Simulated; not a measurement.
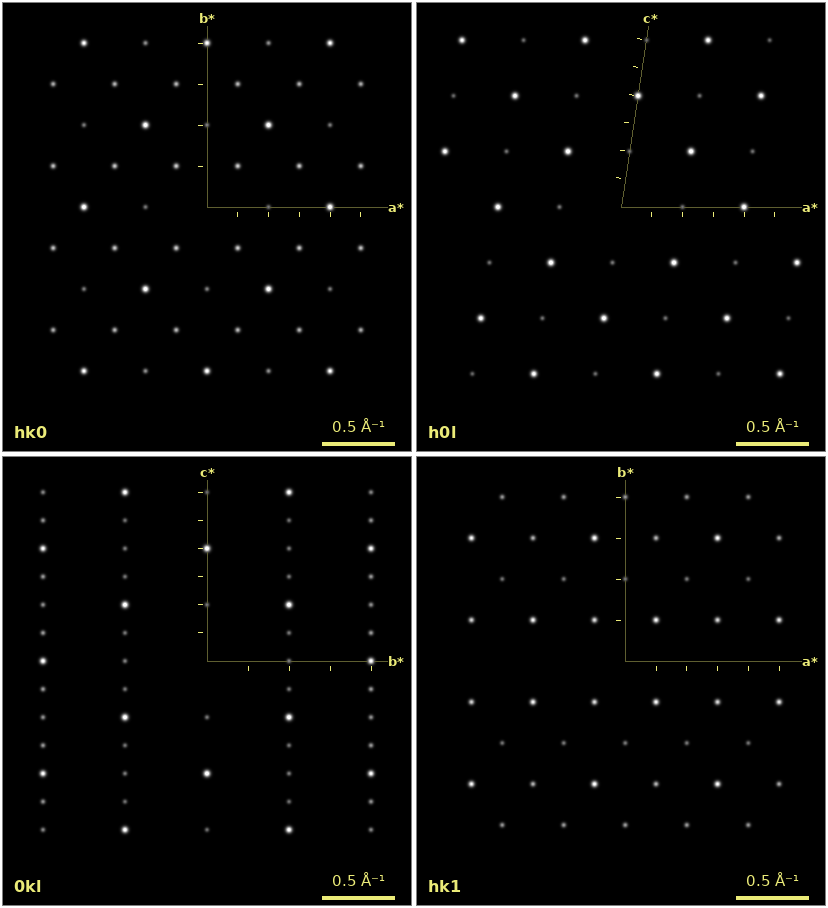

Simulated precession-type sections (neutrons; kinematic intensities, B = 0.5 Å²). The ticks mark integer indices of the conventional cell.

The compound is CuO. Structure: the input geometry of an electronic-structure calculation (not necessarily at equilibrium).

What cell do the layers give?

Answer. a* = 0.216, b* = 0.288, c* = 0.198 Å⁻¹, β* = 81.3°; the cell is monoclinic with a = 4.68 Å, b = 3.47 Å, c = 5.12 Å, β = 98.73°.

Which reflection conditions do the layers show?

Answer. Reflections are present only under these conditions. hkl: h + k = 2n; hk0: h + k = 2n; h0l: h = 2n, l = 2n; 0kl: k = 2n; h00: h = 2n; 0k0: k = 2n; 00l: l = 2n. The lattice is C-centred (C).

Which space groups fit?

Answer. The intensities have Laue symmetry 2/m (the hk0 layer shows 2mm, hk1 shows m). With these conditions the candidates are Cc (No. 9), C2/c (No. 15). Diffraction geometry alone does not choose among them; the structure has C2/c.

Run time: the calculation behind this (4 atoms in its input) took 38 s on 2 threads (processor not recorded). The program was a development build.
